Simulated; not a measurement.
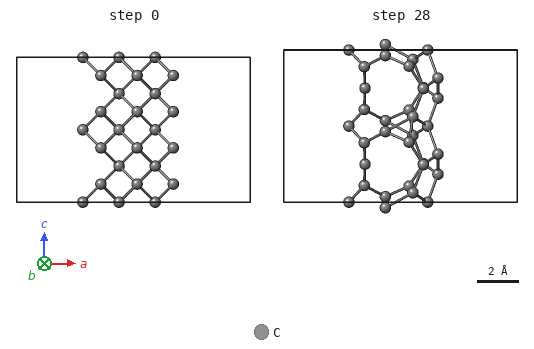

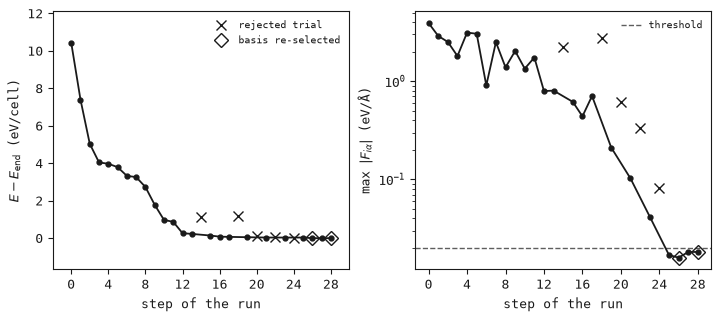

First and last geometry of a relaxation of a wire of composition C, with the history of the run. A ball-and-stick model of the 2 repeat of the cell, with the vacuum cut short (origin shifted), seen along the b axis.

Case: wire along [0 0 1], 15 atoms a period.

Method: DFT PBEsol, scalar-relativistic, plane waves, PAW. Set-up: plane-wave cutoff 420 eV; k-point mesh 1 × 1 × 9; occupations gaussian; smearing width 0.05 eV; collinear spin; cell relaxed at fixed a, b, alpha, beta, gamma; force threshold 0.02 eV/Å; at most 45 steps.

Q: What do the curves and the structures tell?

A: It converged. The energy falls by 10.442 eV per cell of the calculation in 21 accepted moves (28 points after the start). The largest force component goes from 3.9 to 0.018 eV/Å. The line search rejected the trial steps at points 14, 18, 20, 22, 24 of the run, counted from 0. At 2 points the geometry stayed and the basis and grid were re-selected for the new cell (energy shift of 33.4 meV per cell of the calculation at most each time). A C atom moves most relative to the centre of the atoms: 1.03 Å. Along the periodic axis the drawn cell goes c 7.108 → 7.469 Å (+5.1 %). Near-neighbour distances that change, for instance: C–C 1.539 → 3.046 Å, C–C 2.513 → 1.418 Å, C–C 2.513 → 1.488 Å, C–C 2.513 → 2.027 Å. New near contacts form, among them: C–C (2.51 → 1.42 Å), C–C (2.51 → 1.49 Å). Near contacts open, among them: C–C (1.54 → 3.05 Å). Among the angles between lasting bonds that change: C–C–C 109.5° → 177.0°, C–C–C 109.5° → 60.6°, C–C–C 109.5° → 142.2°. The program noted that the starting moments weren't kept. The run may lie on a higher electronic state than the lowest, so the end point isn't shown to be the ground-state structure.

Cost: the PBEsol cell relaxation behind this (15 atoms in its input) took 8.5 min (wall time) on 4 threads of Intel Xeon Platinum 8488C (Sapphire Rapids), with a peak memory of 1.5 GiB. The command was `dft run input.yaml --threads 4 --pin off --max-ram 11264MiB --backend cpu --events-out ev --progress --plain --runs-dir out`. The host was shared, so the time is rough. The program was a development build.
